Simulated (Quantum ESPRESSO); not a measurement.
# BeTe (F-43m) in Quantum ESPRESSO: convergence with smearing width

Aim: find how far smearing width must go before the results for BeTe settle, at PBE. This setting moves, with any that are tied to it; all else stays.

Program: Quantum ESPRESSO 7.5. These are calculated values, not measurements. Logs are shortened: lines on timing, memory, paths and dates and some standing lists are left out, and cuts for length are marked.

### 1 Starting point

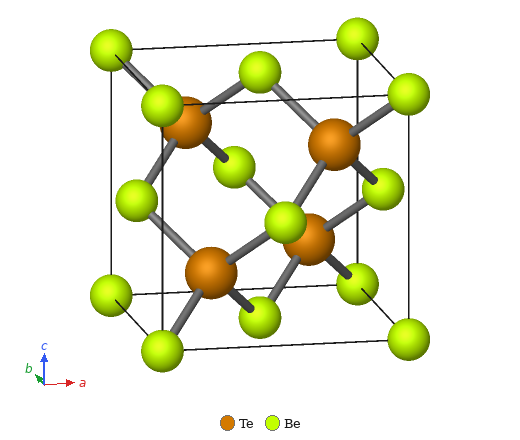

The structure, seen slightly off an axis (tellurium orange, beryllium green).

### 2 With smearing width 0.5 eV

pw.in reads:

```
&CONTROL
  calculation = 'scf'
  prefix = 'pwscf'
  outdir = './tmp'
  pseudo_dir = './pseudo'
  tprnfor = .true.
  tstress = .true.
  disk_io = 'nowf'
/
&SYSTEM
  ibrav = 0
  nat = 2
  ntyp = 2
  ecutwfc = 88
  nbnd = 16
  occupations = 'smearing'
  smearing = 'fd'
  degauss = 0.03674932
/
&ELECTRONS
  conv_thr = 4d-10
  electron_maxstep = 120
  mixing_beta = 0.5
/
ATOMIC_SPECIES
Te   127.6000 Te.upf
Be     9.0122 Be.upf
CELL_PARAMETERS angstrom
   0.0000000000    2.7700000000    2.7700000000
   2.7700000000    0.0000000000    2.7700000000
   2.7700000000    2.7700000000    0.0000000000
ATOMIC_POSITIONS crystal
Te     0.7500000000    0.7500000000    0.7500000000
Be     0.0000000000    0.0000000000    0.0000000000
K_POINTS automatic
8 8 8 0 0 0
```

Potentials or basis: PseudoDojo 0.4.1 SR PBE standard.

Launch:

```sh
OMP_NUM_THREADS=1 pw.x -in pw.in > pw.out
```

pw.out:

```text
This program is part of the open-source Quantum ESPRESSO suite
     for quantum simulation of materials; please cite
         "P. Giannozzi et al., J. Phys.:Condens. Matter 21 395502 (2009);
         "P. Giannozzi et al., J. Phys.:Condens. Matter 29 465901 (2017);
         "P. Giannozzi et al., J. Chem. Phys. 152 154105 (2020);
     in publications or presentations arising from this work. More details at

     Message from routine setup:
     using ibrav=0 with symmetry is DISCOURAGED, use correct ibrav instead

     G-vector sticks info
     --------------------
     sticks:   dense  smooth     PW     G-vecs:    dense   smooth      PW
     Sum        1333    1333    379                31951    31951    5029

     Using Slab Decomposition

     bravais-lattice index     =            0
     lattice parameter (alat)  =       7.4028  a.u.
     unit-cell volume          =     286.8573 (a.u.)^3
     number of atoms/cell      =            2
     number of atomic types    =            2
     number of electrons       =        20.00
     number of Kohn-Sham states=           16
     kinetic-energy cutoff     =      88.0000  Ry
     charge density cutoff     =     352.0000  Ry
     scf convergence threshold =      4.0E-10
     mixing beta               =       0.5000
     number of iterations used =            8  plain     mixing
     Exchange-correlation= PBE
                           (   1   4   3   4   0   0   0)

     celldm(1)=   7.402759  celldm(2)=   0.000000  celldm(3)=   0.000000
     celldm(4)=   0.000000  celldm(5)=   0.000000  celldm(6)=   0.000000

[... 8 lines left out ...]
               b(3) = (  0.707107  0.707107 -0.707107 )

     PseudoPot. # 1 for Te read from file:
     Te.upf
     Pseudo is Norm-conserving + core correction, Zval = 16.0
     Generated using ONCVPSP code by D. R. Hamann
     Using radial grid of 1294 points,  6 beta functions with:
                l(1) =   0
                l(2) =   0
                l(3) =   1
                l(4) =   1
                l(5) =   2
                l(6) =   2

     PseudoPot. # 2 for Be read from file:
     Be.upf
     Pseudo is Norm-conserving, Zval =  4.0
[... 57 lines left out ...]

     Self-consistent Calculation

     iteration #  1     ecut=    88.00 Ry     beta= 0.50
     Davidson diagonalization with overlap
     ethr =  1.00E-02,  avg # of iterations =  5.0

     Threshold (ethr) on eigenvalues was too large:
     Diagonalizing with lowered threshold

     Davidson diagonalization with overlap
     ethr =  1.92E-04,  avg # of iterations =  3.3

     total energy              =    -237.67728046 Ry
     estimated scf accuracy    <       0.03957033 Ry
[... 43 lines left out ...]
     iteration #  8     ecut=    88.00 Ry     beta= 0.50
     Davidson diagonalization with overlap
     ethr =  4.52E-12,  avg # of iterations =  2.2

     End of self-consistent calculation

          k = 0.0000 0.0000 0.0000 (  4015 PWs)   bands (ev):

   -91.8076 -28.0044 -28.0044 -28.0044 -27.9897 -27.9897  -4.2147   8.4205
     8.4205   8.4205  12.0369  12.0369  12.0369  12.6246  16.9975  19.0020
[... 93 lines left out ...]
   -91.8076 -28.0038 -27.9980 -27.9975 -27.9908 -27.9875  -2.2354   3.4382
     4.2762   6.0377  11.0757  13.7774  16.5781  16.9644  17.8483  19.2267

          k =-0.7071 0.0000 0.0000 (  3984 PWs)   bands (ev):

   -91.8076 -28.0061 -27.9963 -27.9963 -27.9921 -27.9864  -2.2125   3.0552
     5.6015   5.6015  10.2902  11.0504  18.5471  18.5471  20.4218  22.0366

          k = 0.3536 0.1768 0.0000 (  3990 PWs)   bands (ev):
[... 26 lines left out ...]
   -91.8076 -28.0016 -28.0010 -27.9976 -27.9900 -27.9882  -2.3756   3.5652
     4.4225   6.0111  12.5414  14.0321  14.8059  16.3709  17.5021  19.2294

          k =-0.7071 0.1768-0.0000 (  4020 PWs)   bands (ev):

   -91.8076 -28.0047 -27.9978 -27.9964 -27.9915 -27.9870  -2.1927   3.2673
     5.0896   5.2625  11.4012  12.0633  16.9970  17.1751  19.8607  20.8172

          k =-0.7071 0.3536 0.0000 (  3996 PWs)   bands (ev):

   -91.8076 -28.0016 -28.0009 -27.9964 -27.9906 -27.9878  -2.1726   3.6362
     4.4728   4.9836  13.7556  13.9993  14.1604  14.8695  19.7679  20.6204

     the Fermi energy is     9.3952 ev

!    total energy              =    -237.68002684 Ry
     estimated scf accuracy    <          2.1E-10 Ry
     smearing contrib. (-TS)   =      -0.01035022 Ry
     internal energy E=F+TS    =    -237.66967662 Ry

     The total energy is F=E-TS. E is the sum of the following terms:
     one-electron contribution =    -113.49998621 Ry
     hartree contribution      =      58.92702326 Ry
     xc contribution           =     -54.17135096 Ry
     ewald contribution        =    -128.92536272 Ry

     convergence has been achieved in   8 iterations

     Forces acting on atoms (cartesian axes, Ry/au):

     atom    1 type  1   force =     0.00000000    0.00000000    0.00000000
     atom    2 type  2   force =     0.00000000    0.00000000    0.00000000

     Total force =     0.000000     Total SCF correction =     0.000000

     Computing stress (Cartesian axis) and pressure

          total   stress  (Ry/bohr**3)                   (kbar)     P=       44.71
   0.00030392  -0.00000000  -0.00000000           44.71       -0.00       -0.00
  -0.00000000   0.00030392  -0.00000000           -0.00       44.71       -0.00
  -0.00000000  -0.00000000   0.00030392           -0.00       -0.00       44.71

=------------------------------------------------------------------------------=
   JOB DONE.
=------------------------------------------------------------------------------=
```

It took 24 s on 1 thread of Arm Neoverse V2, shared host; peak memory 0.08 GiB.

Results:

* Free energy: -3233.8015 eV
* Pressure: 4.5 GPa
* Band gap on the k mesh: 1.87 eV, indirect (least direct gap 3.62 eV)

### 3 With smearing width 0.3 eV

Edit pw.in of step 2 so:

```diff
@@ -17,3 +17,3 @@
   smearing = 'fd'
-  degauss = 0.03674932
+  degauss = 0.02204959
 /
```

Potentials or basis: PseudoDojo 0.4.1 SR PBE standard.

Launch:

```sh
OMP_NUM_THREADS=1 pw.x -in pw.in > pw.out
```

Run time: 24 s. Hardware: 1 thread of Arm Neoverse V2, shared host; peak memory 0.08 GiB.

What came out:

- Free energy: -3233.7736 eV
- Pressure: 4.4 GPa
- Band gap on the k mesh: 1.87 eV, indirect (least direct gap 3.61 eV)

### 4 With smearing width 0.2 eV

Edit pw.in of step 3 so:

```diff
@@ -17,3 +17,3 @@
   smearing = 'fd'
-  degauss = 0.02204959
+  degauss = 0.01469973
 /
```

Launch:

```sh
OMP_NUM_THREADS=1 pw.x -in pw.in > pw.out
```

Run time: 24 s. Hardware: 1 thread of Arm Neoverse V2, shared host; peak memory 0.08 GiB.

Results:

```yaml
Free_energy: -3233.7716 eV
Pressure: 4.5 GPa
Band_gap_on_the_k_mesh: 1.87 eV, indirect (least direct gap 3.61 eV)
```

### 5 With smearing width 0.136 eV

Edit pw.in of step 4 so:

```diff
@@ -17,3 +17,3 @@
   smearing = 'fd'
-  degauss = 0.01469973
+  degauss = 0.00999582
 /
```

Launch:

```sh
OMP_NUM_THREADS=1 pw.x -in pw.in > pw.out
```

Wall time 24 s (1 thread of Arm Neoverse V2, shared host); peak memory 0.08 GiB.

Results:

* Free energy: -3233.7715 eV
* Pressure: 4.5 GPa
* Band gap on the k mesh: 1.87 eV, indirect (least direct gap 3.61 eV)

### 6 With smearing width 0.1 eV

Edit pw.in of step 5 so:

```diff
@@ -17,3 +17,3 @@
   smearing = 'fd'
-  degauss = 0.00999582
+  degauss = 0.00734986
 /
```

Potentials or basis: PseudoDojo 0.4.1 SR PBE standard.

Launch:

```sh
OMP_NUM_THREADS=1 pw.x -in pw.in > pw.out
```

Wall time 24 s (1 thread of Arm Neoverse V2, shared host); peak memory 0.08 GiB.

Results (log left out):

* Free energy: -3233.7715 eV
* Pressure: 4.5 GPa
* Band gap on the k mesh: 1.87 eV, indirect (least direct gap 3.61 eV)

### 7 With smearing width 0.05 eV

Edit pw.in of step 6 so:

```diff
@@ -17,3 +17,3 @@
   smearing = 'fd'
-  degauss = 0.00734986
+  degauss = 0.00367493
 /
```

Launch:

```sh
OMP_NUM_THREADS=1 pw.x -in pw.in > pw.out
```

It took 24 s on 1 thread of Arm Neoverse V2, shared host; peak memory 0.08 GiB.

It converged, with:

- Free energy: -3233.7715 eV
- Pressure: 4.5 GPa
- Band gap on the k mesh: 1.87 eV, indirect (least direct gap 3.61 eV)

### 8 With smearing width 0.025 eV

Edit pw.in of step 7 so:

```diff
@@ -17,3 +17,3 @@
   smearing = 'fd'
-  degauss = 0.00367493
+  degauss = 0.00183747
 /
```

Launch:

```sh
OMP_NUM_THREADS=1 pw.x -in pw.in > pw.out
```

It took 24 s on 1 thread of Arm Neoverse V2, shared host; peak memory 0.08 GiB.

The run converged. Its results:

| Quantity | Value |
| --- | --- |
| Free energy | -3233.7715 eV |
| Pressure | 4.5 GPa |
| Band gap on the k mesh | 1.87 eV, indirect (least direct gap 3.61 eV) |

### 9 With smearing width 0.01 eV

Edit pw.in of step 8 so:

```diff
@@ -17,3 +17,3 @@
   smearing = 'fd'
-  degauss = 0.00183747
+  degauss = 0.00073499
 /
```

Potentials or basis: PseudoDojo 0.4.1 SR PBE standard.

Launch:

```sh
OMP_NUM_THREADS=1 pw.x -in pw.in > pw.out
```

It took 23 s on 1 thread of Arm Neoverse V2, shared host; peak memory 0.08 GiB.

It converged, with:

```yaml
Free_energy: -3233.7715 eV
Pressure: 4.5 GPa
Band_gap_on_the_k_mesh: 1.87 eV, indirect (least direct gap 3.61 eV)
```

### 10 The series at a glance

| smearing width | energy less the tightest run, at zero smearing (meV/atom) | gap on the mesh (eV) | SCF cycles | CPU time (s) | peak memory (GiB) |
| --- | --- | --- | --- | --- | --- |
| 0.5 eV | 20.19 | 1.870 | 8 | 24 | 0.08 |
| 0.3 eV | 1.98 | 1.866 | 8 | 24 | 0.08 |
| 0.2 eV | 0.20 | 1.865 | 8 | 24 | 0.08 |
| 0.136 eV | 0.01 | 1.865 | 8 | 23 | 0.08 |
| 0.1 eV | 0.00 | 1.865 | 8 | 24 | 0.08 |
| 0.05 eV | 0.00 | 1.865 | 8 | 24 | 0.08 |
| 0.025 eV | 0.00 | 1.865 | 8 | 24 | 0.08 |
| 0.01 eV | 0.00 | 1.865 | 8 | 23 | 0.08 |

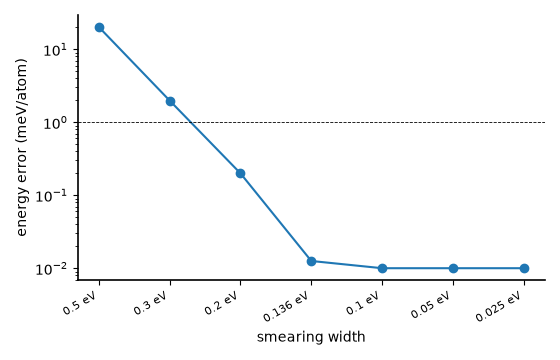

Size of the energy error against the tightest run, which is left out; errors under 0.01 meV/atom are drawn at 0.01, and the dashed line marks 1 meV/atom.

Against the tightest run, the energy stays within 1 meV/atom from 0.2 eV on; the gap on the mesh stays within 0.01 eV from 0.5 eV on. The tightest run that finished is the yardstick and may itself not be fully converged.

Caveats: spin-orbit coupling is left out, which moves the levels of the heavy elements.
